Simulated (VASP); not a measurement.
## Geometry relaxation, with input and output: InSe (part 2 of 2)

Continued. System: InSe (R3m, 4 atoms in the cell). Method: Kohn-Sham DFT of a periodic cell, PBE, VASP PAW PBE potentials, recommended (VASP 6.6.1); cutoff 600 eV, 9×9×8 k-mesh, Gaussian smearing of 0.03 eV. The structure derives from an entry of the Crystallography Open Database. The run did not end well.

Geometry of the input (Å; fractional positions):
```
2.0000  1.1547  8.4400
-2.0000  1.1547  8.4400
0.0000  -2.3094  8.4400
In 0.0000  0.0000  0.0000
In 0.1114  0.1114  0.1114
Se 0.6165  0.6165  0.6165
Se 0.8281  0.8281  0.8281
```

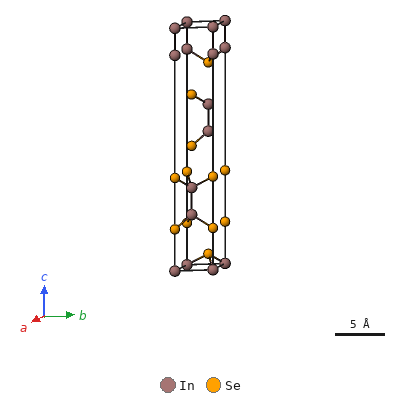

The input geometry (ball-and-stick view of the cell 3 times as large as that of the calculation, set on its symmetry axes, seen slightly off an axis).

## Parts of OUTCAR, continued
```
 Free energy of the ion-electron system (eV)
  ---------------------------------------------------
  ext. energy  EPLUGINS =         0.00000000
  ---------------------------------------------------
  free energy    TOTEN  =       -14.13775149 eV

  energy without entropy =      -14.13775149  energy(sigma->0) =      -14.13775149

------------------------ aborting loop because EDIFF is reached ----------------------------------------

  FORCE on cell =-STRESS in cart. coord.  units (eV):
  Direction    XX          YY          ZZ          XY          YZ          ZX
  --------------------------------------------------------------------------------------
  -------------------------------------------------------------------------------------
  Total        2.3409175      2.3409175      1.4698148     -0.0000000      0.0000000      0.0000000
  in kB       32.0703446     32.0703446     20.1363212     -0.0000000      0.0000000      0.0000000
  external PRESSURE =      28.0923368 kB  Pullay stress =       0.0000000 kB

 VOLUME and BASIS-vectors are now :
 -----------------------------------------------------------------------------
  energy-cutoff  :      600.00
  volume of cell :      116.95
      direct lattice vectors                 reciprocal lattice vectors
     2.000000000  1.154700538  8.440000000     0.250000000  0.144337567  0.039494471
    -2.000000000  1.154700538  8.440000000    -0.250000000  0.144337567  0.039494471
     0.000000000 -2.309401077  8.440000000     0.000000000 -0.288675135  0.039494471

 POSITION                                       TOTAL-FORCE (eV/Angst)
 -----------------------------------------------------------------------------------
      0.00000      0.00000      0.00000         0.000000      0.000000      0.365064
      0.00000      0.00000      2.82065         0.000000      0.000000     -0.380859
      0.00000      0.00000     15.60978         0.000000      0.000000     -0.258423
      0.00000      0.00000     20.96749         0.000000      0.000000      0.274218
 -----------------------------------------------------------------------------------
    total drift:                               -0.000000     -0.000000     -0.000372

  FREE ENERGIE OF THE ION-ELECTRON SYSTEM (eV)
  ---------------------------------------------------
  free  energy   TOTEN  =       -14.1377514932 eV

  energy  without entropy=      -14.1377514932  energy(sigma->0) =      -14.13775149

--------------------------------------- Ionic step        2  -------------------------------------------

 number of electron      38.0000003 magnetization

------------------------ aborting loop because EDIFF is reached ----------------------------------------

  FORCE on cell =-STRESS in cart. coord.  units (eV):
  Direction    XX          YY          ZZ          XY          YZ          ZX
  --------------------------------------------------------------------------------------
  -------------------------------------------------------------------------------------
  Total       -0.9100989     -0.9100989     -0.7471037     -0.0000000      0.0000000      0.0000000
  in kB      -11.5875540    -11.5875540     -9.5122675     -0.0000000      0.0000000      0.0000000
  external PRESSURE =     -10.8957918 kB  Pullay stress =       0.0000000 kB

 VOLUME and BASIS-vectors are now :
 -----------------------------------------------------------------------------
  energy-cutoff  :      600.00
  volume of cell :      125.84
      direct lattice vectors                 reciprocal lattice vectors
     2.056466036  1.187301220  8.589615386     0.243135550  0.140374375  0.038806549
    -2.056466036  1.187301220  8.589615386    -0.243135550  0.140374375  0.038806549
     0.000000000 -2.374602439  8.589615386     0.000000000 -0.280748750  0.038806549

 POSITION                                       TOTAL-FORCE (eV/Angst)
 -----------------------------------------------------------------------------------
      0.00000      0.00000      0.01792        -0.000000     -0.000000     -0.311265
      0.00000      0.00000      2.85195         0.000000     -0.000000      0.304614
      0.00000      0.00000     15.87381         0.000000      0.000000      0.426062
      0.00000      0.00000     21.35265        -0.000000      0.000000     -0.419412
 -----------------------------------------------------------------------------------
    total drift:                                0.000000     -0.000000     -0.000076

  FREE ENERGIE OF THE ION-ELECTRON SYSTEM (eV)
  ---------------------------------------------------
  free  energy   TOTEN  =       -14.1779327743 eV

  energy  without entropy=      -14.1779327743  energy(sigma->0) =      -14.17793277

--------------------------------------- Ionic step        3  -------------------------------------------

 number of electron      38.0000003 magnetization

------------------------ aborting loop because EDIFF is reached ----------------------------------------

  FORCE on cell =-STRESS in cart. coord.  units (eV):
  Direction    XX          YY          ZZ          XY          YZ          ZX
  --------------------------------------------------------------------------------------
  -------------------------------------------------------------------------------------
  Total        0.1244439      0.1244439     -0.0309151      0.0000000      0.0000000      0.0000000
  in kB        1.6260387      1.6260387     -0.4039509      0.0000000      0.0000000      0.0000000
  external PRESSURE =       0.9493755 kB  Pullay stress =       0.0000000 kB

 VOLUME and BASIS-vectors are now :
 -----------------------------------------------------------------------------
  energy-cutoff  :      600.00
  volume of cell :      122.62
      direct lattice vectors                 reciprocal lattice vectors
     2.036327458  1.175674206  8.536255147     0.245540077  0.141762629  0.039049130
    -2.036327458  1.175674206  8.536255147    -0.245540077  0.141762629  0.039049130
     0.000000000 -2.351348412  8.536255147     0.000000000 -0.283525259  0.039049130

 POSITION                                       TOTAL-FORCE (eV/Angst)
 -----------------------------------------------------------------------------------
      0.00000      0.00000      0.01157        -0.000000      0.000000     -0.089721
      0.00000      0.00000      2.84075         0.000000      0.000000      0.080058
      0.00000      0.00000     15.77961         0.000000     -0.000000      0.203425
      0.00000      0.00000     21.21531        -0.000000     -0.000000     -0.193762
 -----------------------------------------------------------------------------------
    total drift:                               -0.000000     -0.000000      0.000275

  FREE ENERGIE OF THE ION-ELECTRON SYSTEM (eV)
  ---------------------------------------------------
  free  energy   TOTEN  =       -14.1933278599 eV

  energy  without entropy=      -14.1933278599  energy(sigma->0) =      -14.19332786

--------------------------------------- Ionic step        4  -------------------------------------------

 number of electron      38.0000003 magnetization

 E-fermi :   3.7495     XC(G=0):  -8.7048     alpha+bet : -9.0239

 val. band max:        3.5806509689   @ k =   0.4444   0.4444   0.5000
 cond. band min:       4.2535305945   @ k =   0.4444   0.4444   0.5000
 fundamental gap:      0.6728796256
 Fermi energy:         3.7495235161

 k-point     1 :       0.0000    0.0000    0.0000
  band No.  band energies     occupation
      1     -11.0587      2.00000
      2     -10.8911      2.00000
      3     -10.8911      2.00000
      4     -10.8173      2.00000
      5     -10.8173      2.00000
      6     -10.8098      2.00000
      7     -10.8098      2.00000
      8     -10.6481      2.00000
      9     -10.6481      2.00000
     10     -10.6059      2.00000
     11      -9.6190      2.00000
     12      -9.2641      2.00000
     13      -2.4898      2.00000
     14       0.2533      2.00000
     15       2.2063      2.00000
     16       2.4073      2.00000
     17       2.4073      2.00000
     18       2.5001      2.00000
     19       2.5001      2.00000
     20       5.2337      0.00000
     21       5.6554      0.00000
     22       7.9314      0.00000
     23       7.9314      0.00000

 k-point     2 :       0.1111   -0.0000    0.0000
  band No.  band energies     occupation
      1     -11.0580      2.00000
      2     -10.9277      2.00000
      3     -10.8895      2.00000
      4     -10.8527      2.00000
      5     -10.8127      2.00000
      6     -10.8098      2.00000
      7     -10.8044      2.00000
      8     -10.6697      2.00000
      9     -10.6491      2.00000
     10     -10.5771      2.00000
     11      -9.5013      2.00000
     12      -9.1636      2.00000
     13      -2.4094      2.00000
     14       0.0523      2.00000
     15       1.6024      2.00000
     16       2.1255      2.00000
     17       2.2619      2.00000
     18       2.3800      2.00000
     19       2.5853      2.00000
     20       5.4794      0.00000
     21       6.2282      0.00000
     22       7.3213      0.00000
     23       8.0361      0.00000

 k-point     3 :       0.2222   -0.0000    0.0000
  band No.  band energies     occupation
      1     -11.0688      2.00000
      2     -10.9906      2.00000
      3     -10.9317      2.00000
      4     -10.8873      2.00000
      5     -10.8196      2.00000
      6     -10.7910      2.00000
      7     -10.7882      2.00000
      8     -10.6888      2.00000
      9     -10.6513      2.00000
     10     -10.5410      2.00000
     11      -9.2018      2.00000
     12      -8.9074      2.00000
     13      -2.2434      2.00000
     14      -0.5213      2.00000
     15       0.5964      2.00000
     16       1.7942      2.00000
     17       1.9492      2.00000
     18       2.0846      2.00000
     19       2.6906      2.00000
     20       5.6186      0.00000
     21       5.9376      0.00000
     22       7.5608      0.00000
     23       7.8896      0.00000

 k-point     4 :       0.3333   -0.0000    0.0000
  band No.  band energies     occupation
      1     -11.1157      2.00000
      2     -11.0097      2.00000
      3     -11.0058      2.00000
      4     -10.8875      2.00000
      5     -10.8273      2.00000
      6     -10.7696      2.00000
      7     -10.7671      2.00000
      8     -10.7002      2.00000
      9     -10.6536      2.00000
     10     -10.5130      2.00000
     11      -8.8362      2.00000
     12      -8.6055      2.00000
     13      -2.2641      2.00000
     14      -1.1950      2.00000
     15       0.0681      2.00000
     16       1.6511      2.00000
     17       1.6623      2.00000
     18       1.7751      2.00000
     19       2.4898      2.00000
     20       5.1835      0.00000
     21       5.5524      0.00000
     22       7.4353      0.00000
     23       7.7963      0.00000

 k-point     5 :       0.4444   -0.0000    0.0000
  band No.  band energies     occupation
      1     -11.1528      2.00000
      2     -11.0497      2.00000
      3     -11.0078      2.00000
      4     -10.8885      2.00000
      5     -10.8321      2.00000
      6     -10.7554      2.00000
      7     -10.7527      2.00000
      8     -10.7061      2.00000
      9     -10.6548      2.00000
     10     -10.4974      2.00000
     11      -8.5647      2.00000
     12      -8.4020      2.00000
     13      -2.5008      2.00000
     14      -1.6566      2.00000
     15       0.2660      2.00000
     16       1.4782      2.00000
     17       1.4795      2.00000
     18       1.5862      2.00000
     19       2.1023      2.00000
     20       4.8869      0.00000
     21       5.5156      0.00000
     22       7.3066      0.00000
     23       7.6214      0.00000

 [... the levels of 18 k-points are left out ...]

 k-point    24 :       0.4444    0.4444    0.0000
  band No.  band energies     occupation
      1     -11.1477      2.00000
      2     -11.0556      2.00000
      3     -11.0069      2.00000
      4     -10.8889      2.00000
      5     -10.8321      2.00000
      6     -10.7553      2.00000
      7     -10.7527      2.00000
      8     -10.7072      2.00000
      9     -10.6545      2.00000
     10     -10.4975      2.00000
     11      -8.5185      2.00000
     12      -8.4490      2.00000
     13      -2.4483      2.00000
     14      -1.7597      2.00000
     15       0.4517      2.00000
     16       1.2421      2.00000
     17       1.3320      2.00000
     18       1.7574      2.00000
     19       2.2830      2.00000
     20       4.8149      0.00000
     21       5.5486      0.00000
     22       7.0456      0.00000
     23       7.3149      0.00000

 [... further k-points ...]

------------------------ aborting loop because EDIFF is reached ----------------------------------------

  FORCE on cell =-STRESS in cart. coord.  units (eV):
  Direction    XX          YY          ZZ          XY          YZ          ZX
  --------------------------------------------------------------------------------------
  -------------------------------------------------------------------------------------
  Total        0.1929724      0.1929724      0.0328669      0.0000000      0.0000000     -0.0000000
  in kB        2.5238318      2.5238318      0.4298564      0.0000000      0.0000000     -0.0000000
  external PRESSURE =       1.8258400 kB  Pullay stress =       0.0000000 kB

 VOLUME and BASIS-vectors are now :
 -----------------------------------------------------------------------------
  energy-cutoff  :      600.00
  volume of cell :      122.50
      direct lattice vectors                 reciprocal lattice vectors
     2.035600909  1.175254733  8.534330044     0.245627715  0.141813227  0.039057938
    -2.035600909  1.175254733  8.534330044    -0.245627715  0.141813227  0.039057938
     0.000000000 -2.350509465  8.534330044     0.000000000 -0.283626455  0.039057938

 POSITION                                       TOTAL-FORCE (eV/Angst)
 -----------------------------------------------------------------------------------
      0.00000      0.00000      0.01134        -0.000000      0.000000     -0.080567
      0.00000      0.00000      2.84034         0.000000      0.000000      0.070758
      0.00000      0.00000     15.77622         0.000000     -0.000000      0.194998
      0.00000      0.00000     21.21036        -0.000000      0.000000     -0.185188
 -----------------------------------------------------------------------------------
    total drift:                               -0.000000     -0.000000      0.000196

  FREE ENERGIE OF THE ION-ELECTRON SYSTEM (eV)
  ---------------------------------------------------
  free  energy   TOTEN  =       -14.1933074811 eV

  energy  without entropy=      -14.1933074811  energy(sigma->0) =      -14.19330748

--------------------------------------- Ionic step        5  -------------------------------------------

 number of electron      38.0000001 magnetization

 Free energy of the ion-electron system (eV)
  ---------------------------------------------------
  ext. energy  EPLUGINS =         0.00000000
  ---------------------------------------------------
  free energy    TOTEN  =       -14.20557839 eV

  energy without entropy =      -14.20557839  energy(sigma->0) =      -14.20557839

------------------------ aborting loop because hard stop was set ---------------------------------------
```

Run time: the PBE cell relaxation behind this (4 atoms in its input) was stopped at its time limit after 51 min of wall time on one MPI rank of Intel Xeon 6975P-C (Granite Rapids). Command: `mpirun -np 1 vasp_std > vasp.out`. The host was shared with other jobs.
